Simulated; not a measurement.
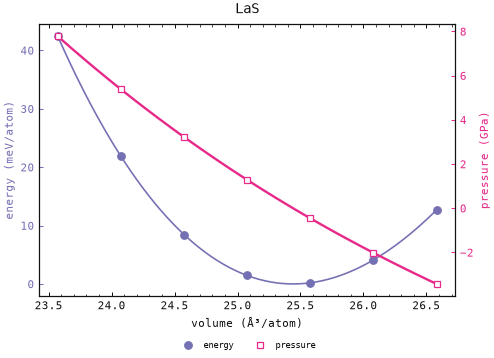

The picture above shows the energy and pressure against volume for LaS, space group Fm-3m (No. 225).

Starting cell:
```yaml
crystal:
  lattice:
    - [0.00000, 2.92700, 2.92700]
    - [2.92700, 0.00000, 2.92700]
    - [2.92700, 2.92700, 0.00000]
  atoms:
    - { symbol: La, position: [0.00000, 0.00000, 0.00000] }
    - { symbol: S, position: [0.50000, 0.50000, 0.50000] }
```

Computed with an electronic-structure code: plane-wave DFT, no spin polarisation; energies at scaled volumes of the given cell, shape and fractions fixed, counted from the fit's minimum, third-order Birch-Murnaghan fit. Level: r2SCANh.

- k mesh: 4×4×4
- occupations: Fermi–Dirac
- smearing width: 0.05 eV
- potentials: built-in PAW
- wave cutoff: 500 eV
- density cutoff: 2000 eV

Question: What equilibrium volume and bulk modulus follow from the curve?

Answer: A third-order Birch–Murnaghan fit gives V0 = 25.44 Å³/atom, B0 = 86.2 GPa and B′ = 4.4.

Question: How does the pressure vary with volume?

Answer: It falls from 7.78 GPa at volume 23.57 Å³/atom to −3.43 GPa at 26.58 Å³/atom, and changes sign near 25.45 Å³/atom.

Keep in mind: coarse k mesh; state may lie high.

Run time: the r2SCANh equation of state behind this (2 atoms in its input) took 97 s (wall time) on 2 threads of AMD EPYC 7B13 (Zen 3). The host was shared, so the time is rough. The program was a development build.
